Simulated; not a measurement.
Band-structure calculation of SnS$_{2}$ (part 2 of 2)

Continued. System: SnS$_{2}$ (6 atoms in the cell). Method: DFT, r2SCAN, plane waves, PAW, no spin polarisation; cutoff 500 eV, 12×12×2 k-mesh, fixed occupations. The structure derives from a Materials Project entry. The geometry comes from this level: r2scan-rvv10 (a point of a series of strains). It belongs to a series of runs on one base structure; here: uniaxial_z strain +5.7%.

Geometry of the input (Å; fractional positions):
```
3.6609  0.0000  0.0000
-1.8304  3.1704  0.0000
0.0000  0.0000  12.6193
Sn 0.3333  0.6667  0.6250
Sn 0.6667  0.3333  0.1250
S  0.6667  0.3333  0.7414
S  0.3333  0.6667  0.2414
S  0.0000  0.0000  0.0086
S  0.0000  0.0000  0.5086
```

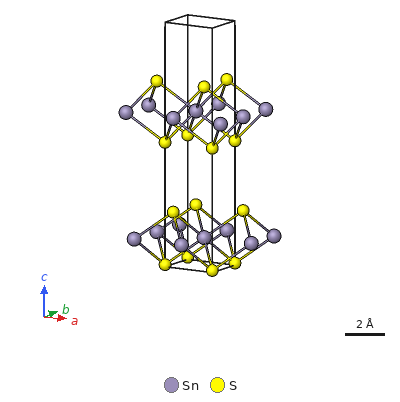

*The input geometry (ball-and-stick view of the cell of the calculation, seen slightly off an axis; bonded neighbours outside the cell are drawn too).*

File bands.tsv:
```
# k_distance	band_0	band_1	band_2	band_3	band_4	band_5	band_6	band_7	band_8	band_9	band_10	band_11	band_12	band_13	band_14	band_15	band_16	band_17	band_18	band_19	band_20	band_21	band_22	band_23	band_24	band_25	band_26	band_27	band_28	band_29	band_30
# fermi_ev = 5.136542
# lock_threshold_ev = 1e-6
# [0, 0, 0] at k_distance = 0.000000
# [0.5, 0, 0] at k_distance = 0.990912
# [0.3333333333, 0.3333333333, 0] at k_distance = 1.563015
# [0, 0, 0.5] at k_distance = 2.733992
# [0.5, 0, 0.5] at k_distance = 3.724904
# [0.3333333333, 0.3333333333, 0.5] at k_distance = 4.297007
# [0, 0.153646, 0] at k_distance = 5.224607
# [0, 0.5, 0] at k_distance = 5.911019
# levels_relative_to = fermi_ev
# free_energy_ev = -15703.493861
# largest_residual_norms_ev = 2.289e-4 2.510e-4 2.437e-4 2.872e-4 1.187e-3 2.050e-4 2.088e-4 2.247e-4 2.295e-4 2.681e-4 2.301e-3 2.302e-3 2.298e-3 2.496e-3 5.129e-4 2.157e-3 8.474e-4 7.656e-4 5.788e-4 8.359e-4 8.366e-4 8.144e-4 9.587e-4 1.141e-3 1.271e-3 1.434e-3 1.318e-3 1.670e-3 1.811e-3 1.441e-3 1.275e-3
0.000000	-21.498702	-21.498702	-21.498698	-21.498698	-21.446117	-21.446060	-21.422418	-21.422418	-21.422415	-21.422415	-14.099795	-14.022646	-12.324816	-12.155539	-5.244342	-4.592141	-1.494992	-0.573088	-0.573088	-0.524467	-0.524467	-0.187472	-0.177753	-0.177753	-0.120723	-0.120723	2.554054	3.417186	4.317134	4.391605	5.852992
0.990912	-21.585209	-21.585144	-21.464255	-21.464237	-21.459652	-21.459627	-21.389995	-21.389993	-21.389506	-21.389479	-12.189746	-12.148761	-11.575866	-11.525664	-6.856027	-6.820438	-4.530357	-4.425547	-2.404847	-2.334953	-2.233530	-2.007307	-0.706164	-0.381644	-0.343047	-0.224479	1.763119	2.022268	5.148343	5.379313	6.498116
1.563015	-21.525497	-21.525457	-21.525457	-21.525429	-21.422493	-21.422493	-21.422492	-21.422484	-21.394982	-21.394982	-11.631317	-11.626904	-11.626904	-11.623839	-7.047350	-7.047350	-3.809041	-3.708576	-3.708576	-3.548680	-3.241761	-3.241761	-0.975721	-0.710376	-0.710376	-0.398970	3.080076	3.080076	6.194468	6.578629	6.578629
2.733992	-21.498700	-21.498700	-21.498700	-21.498700	-21.446089	-21.446089	-21.422416	-21.422416	-21.422416	-21.422416	-14.062639	-14.062639	-12.239512	-12.239512	-4.951133	-4.951133	-0.863516	-0.863516	-0.550451	-0.550451	-0.550451	-0.550451	-0.147568	-0.147568	-0.147568	-0.147568	3.043301	3.043301	4.353179	4.353180	5.884062
3.724904	-21.585177	-21.585177	-21.464246	-21.464246	-21.459639	-21.459639	-21.389994	-21.389994	-21.389492	-21.389492	-12.170027	-12.170027	-11.550017	-11.550017	-6.837324	-6.837324	-4.486656	-4.486656	-2.370936	-2.370936	-2.091541	-2.091541	-0.576724	-0.576724	-0.302674	-0.302674	1.937198	1.937198	5.227252	5.227252	6.637863
4.297007	-21.525463	-21.525463	-21.525457	-21.525457	-21.422493	-21.422493	-21.422488	-21.422488	-21.394981	-21.394981	-11.627582	-11.627582	-11.626899	-11.626899	-7.047554	-7.047554	-3.688172	-3.688172	-3.683698	-3.683698	-3.276461	-3.276461	-0.687247	-0.687247	-0.685959	-0.685959	3.033152	3.033152	6.690824	6.690824	6.746694
5.224607	-21.515004	-21.514984	-21.485872	-21.485866	-21.437278	-21.437230	-21.429529	-21.429510	-21.421005	-21.421000	-13.833033	-13.757100	-12.127006	-11.967791	-5.239731	-4.797873	-2.166244	-1.932678	-1.306087	-1.185375	-1.123243	-1.033768	-0.939418	-0.164656	-0.090113	0.000819	3.310380	3.455367	5.083097	5.303532	6.057661
5.911019	-21.585209	-21.585144	-21.464255	-21.464237	-21.459652	-21.459627	-21.389995	-21.389993	-21.389506	-21.389479	-12.189746	-12.148761	-11.575866	-11.525664	-6.856027	-6.820438	-4.530357	-4.425547	-2.404847	-2.334953	-2.233530	-2.007307	-0.706164	-0.381644	-0.343047	-0.224479	1.763119	2.022268	5.148343	5.379313	6.498116
```

File rho_z.tsv:
```
# z_ang	rho[e/angstrom^3]
# format = dft-planar-average/11
# lattice	3.660868613	0.000000000	0.000000000
# lattice	-1.830434307	3.170405219	0.000000000
# lattice	0.000000000	0.000000000	12.619333670
# sites	6
# site	50	0.000000000	2.113603479	7.887114469
# site	50	1.830434307	1.056801740	1.577447634
# site	16	1.830434307	1.056801740	9.355983472
# site	16	0.000000000	2.113603479	3.046316636
# site	16	0.000000000	0.000000000	0.108511095
# site	16	0.000000000	0.000000000	6.418177930
0.000000	3.317608e-1
0.131451	3.451245e-1
0.262903	3.632789e-1
0.394354	3.806995e-1
0.525806	3.899131e-1
0.657257	3.914984e-1
0.788708	3.998315e-1
0.920160	4.404247e-1
1.051611	5.392286e-1
1.183063	7.049968e-1
1.314514	9.098349e-1
1.445965	1.085832e0
1.577417	1.155993e0
1.708868	1.085890e0
1.840319	9.099264e-1
1.971771	7.050903e-1
2.103222	5.393075e-1
2.234674	4.404896e-1
2.366125	3.998922e-1
2.497576	3.915636e-1
2.629028	3.899862e-1
2.760479	3.807753e-1
2.891931	3.633439e-1
3.023382	3.451630e-1
3.154833	3.317655e-1
3.286285	3.202267e-1
3.417736	3.013059e-1
3.549188	2.678670e-1
3.680639	2.212906e-1
3.812090	1.701093e-1
3.943542	1.235617e-1
4.074993	8.672977e-2
4.206445	6.014392e-2
4.337896	4.212054e-2
4.469347	3.074660e-2
4.600799	2.452963e-2
4.732250	2.255999e-2
4.863702	2.452742e-2
4.995153	3.074210e-2
5.126604	4.211435e-2
5.258056	6.013803e-2
5.389507	8.672750e-2
5.520958	1.235668e-1
5.652410	1.701246e-1
5.783861	2.213174e-1
5.915313	2.679029e-1
6.046764	3.013427e-1
6.178215	3.202501e-1
6.309667	3.317608e-1
6.441118	3.451245e-1
6.572570	3.632789e-1
6.704021	3.806995e-1
6.835472	3.899131e-1
6.966924	3.914984e-1
7.098375	3.998315e-1
7.229827	4.404247e-1
7.361278	5.392286e-1
7.492729	7.049968e-1
7.624181	9.098349e-1
7.755632	1.085832e0
7.887084	1.155993e0
8.018535	1.085890e0
8.149986	9.099264e-1
8.281438	7.050903e-1
8.412889	5.393075e-1
8.544341	4.404896e-1
8.675792	3.998922e-1
8.807243	3.915636e-1
8.938695	3.899862e-1
9.070146	3.807753e-1
9.201597	3.633439e-1
9.333049	3.451630e-1
9.464500	3.317655e-1
9.595952	3.202267e-1
9.727403	3.013059e-1
9.858854	2.678670e-1
9.990306	2.212906e-1
10.121757	1.701093e-1
10.253209	1.235617e-1
10.384660	8.672977e-2
10.516111	6.014392e-2
10.647563	4.212054e-2
10.779014	3.074660e-2
10.910466	2.452963e-2
11.041917	2.255999e-2
11.173368	2.452742e-2
11.304820	3.074210e-2
11.436271	4.211435e-2
11.567723	6.013803e-2
11.699174	8.672750e-2
11.830625	1.235668e-1
11.962077	1.701246e-1
12.093528	2.213174e-1
12.224979	2.679029e-1
12.356431	3.013427e-1
12.487882	3.202501e-1
```

File v_z.tsv:
```
# z_ang	v_es[eV]	v_tot[eV]
# format = dft-planar-average/11
# xc	r2scan
# density_cutoff_ev	2000
# datasets	Sn=:simpson_from_first_knot:soft:shift=0	S=:simpson_from_first_knot:soft:shift=0
# lattice	3.660868613	0.000000000	0.000000000
# lattice	-1.830434307	3.170405219	0.000000000
# lattice	0.000000000	0.000000000	12.619333670
# sites	6
# site	50	0.000000000	2.113603479	7.887114469
# site	50	1.830434307	1.056801740	1.577447634
# site	16	1.830434307	1.056801740	9.355983472
# site	16	0.000000000	2.113603479	3.046316636
# site	16	0.000000000	0.000000000	0.108511095
# site	16	0.000000000	0.000000000	6.418177930
0.000000	1.471929e0	-9.747678e0
0.131451	9.894585e-1	-1.056155e1
0.262903	6.575432e-1	-1.109416e1
0.394354	4.826882e-1	-1.129236e1
0.525806	4.610606e-1	-1.137216e1
0.657257	5.503101e-1	-1.128337e1
0.788708	7.583864e-1	-1.109198e1
0.920160	1.093561e0	-1.095796e1
1.051611	1.611824e0	-1.080114e1
1.183063	2.406844e0	-1.052957e1
1.314514	3.366747e0	-1.004270e1
1.445965	4.153668e0	-9.521803e0
1.577417	4.458859e0	-9.299979e0
1.708868	4.154199e0	-9.521078e0
1.840319	3.367710e0	-1.004202e1
1.971771	2.408082e0	-1.052878e1
2.103222	1.613191e0	-1.080084e1
2.234674	1.094982e0	-1.095703e1
2.366125	7.599056e-1	-1.109176e1
2.497576	5.520712e-1	-1.128178e1
2.629028	4.631641e-1	-1.137130e1
2.760479	4.850080e-1	-1.128990e1
2.891931	6.597994e-1	-1.109328e1
3.023382	9.914382e-1	-1.055905e1
3.154833	1.473513e0	-9.747400e0
3.286285	2.181751e0	-8.540541e0
3.417736	3.261533e0	-6.911200e0
3.549188	4.829286e0	-4.734751e0
3.680639	6.724634e0	-2.122875e0
3.812090	8.508117e0	4.275147e-1
3.943542	9.814779e0	2.529780e0
4.074993	1.064223e1	4.161640e0
4.206445	1.117643e1	5.442204e0
4.337896	1.152103e1	6.404249e0
4.469347	1.173197e1	7.107296e0
4.600799	1.184553e1	7.550565e0
4.732250	1.188125e1	7.746005e0
4.863702	1.184544e1	7.539207e0
4.995153	1.173180e1	7.085464e0
5.126604	1.152079e1	6.408172e0
5.258056	1.117614e1	5.447814e0
5.389507	1.064191e1	4.153591e0
5.520958	9.814425e0	2.541156e0
5.652410	8.507717e0	4.266275e-1
5.783861	6.724154e0	-2.120290e0
5.915313	4.828670e0	-4.736912e0
6.046764	3.260691e0	-6.910499e0
6.178215	2.180575e0	-8.542746e0
6.309667	1.471929e0	-9.747678e0
6.441118	9.894585e-1	-1.056155e1
6.572570	6.575432e-1	-1.109416e1
6.704021	4.826882e-1	-1.129236e1
6.835472	4.610606e-1	-1.137216e1
6.966924	5.503101e-1	-1.128337e1
7.098375	7.583864e-1	-1.109198e1
7.229827	1.093561e0	-1.095796e1
7.361278	1.611824e0	-1.080114e1
7.492729	2.406844e0	-1.052957e1
7.624181	3.366747e0	-1.004270e1
7.755632	4.153668e0	-9.521803e0
7.887084	4.458859e0	-9.299979e0
8.018535	4.154199e0	-9.521078e0
8.149986	3.367710e0	-1.004202e1
8.281438	2.408082e0	-1.052878e1
8.412889	1.613191e0	-1.080084e1
8.544341	1.094982e0	-1.095703e1
8.675792	7.599056e-1	-1.109176e1
8.807243	5.520712e-1	-1.128178e1
8.938695	4.631641e-1	-1.137130e1
9.070146	4.850080e-1	-1.128990e1
9.201597	6.597994e-1	-1.109328e1
9.333049	9.914382e-1	-1.055905e1
9.464500	1.473513e0	-9.747400e0
9.595952	2.181751e0	-8.540541e0
9.727403	3.261533e0	-6.911200e0
9.858854	4.829286e0	-4.734751e0
9.990306	6.724634e0	-2.122875e0
10.121757	8.508117e0	4.275147e-1
10.253209	9.814779e0	2.529780e0
10.384660	1.064223e1	4.161640e0
10.516111	1.117643e1	5.442204e0
10.647563	1.152103e1	6.404249e0
10.779014	1.173197e1	7.107296e0
10.910466	1.184553e1	7.550565e0
11.041917	1.188125e1	7.746005e0
11.173368	1.184544e1	7.539207e0
11.304820	1.173180e1	7.085464e0
11.436271	1.152079e1	6.408172e0
11.567723	1.117614e1	5.447814e0
11.699174	1.064191e1	4.153591e0
11.830625	9.814425e0	2.541156e0
11.962077	8.507717e0	4.266275e-1
12.093528	6.724154e0	-2.120290e0
12.224979	4.828670e0	-4.736912e0
12.356431	3.260691e0	-6.910499e0
12.487882	2.180575e0	-8.542746e0
```

Key numbers:

```csv
quantity,value
outcome,converged
space group (tolerance 0.01 Å),P6₃mc (186)
electrons treated,52
free energy,−15703.4939 eV
Fermi energy,5.137 eV
gap on the k-point mesh,1.76 eV
pressure,0.22 GPa
largest force (length of the vector),0.032 eV/Å
hardware,"4 threads of Arm Neoverse V1, 24 GiB of memory available, shared host"
wall time,13 s (CPU time 49 s)
peak memory,0.72 GiB
```
